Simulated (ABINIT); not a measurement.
System: Be.

```
Be
1.0
     0.00435    2.43588    2.52743
    -2.52614   -0.00451    0.00017
    -0.00451   -2.45105    0.01517
Be
2
Direct
  0.00000 0.50000 0.00000
  0.50000 0.00000 0.00000
```

Space group C2/m (the symbol depends on the tolerance); a cell that goes back to a database of computed crystals (as listed there, or changed since), not necessarily the ambient phase.

The calculation used ABINIT 10.8.3, Kohn-Sham DFT of a periodic cell, PBE, JTH PAW PBE v2.0.

**What can the converged valence pseudo-density tell about the bonding?**

Be–Be (2.16 Å): the density is about 0.28 e/Å³ at the midpoint.

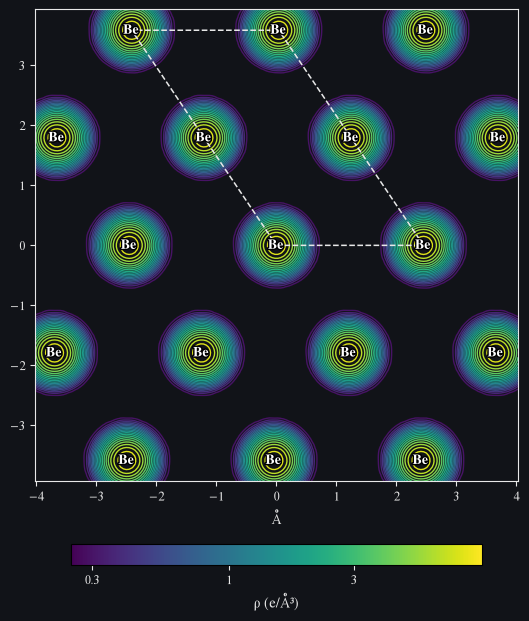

Computed valence pseudo-density on the (11̄0) plane of the conventional cell. 

In a PAW calculation such maps are meaningful between the atoms, not at the nuclei.

Time and hardware: the PBE single point behind this took 33 s on one thread of Arm Neoverse V1. The command was `abinit run.abi > log 2>&1`. The host was shared with other jobs, which can slow a run.
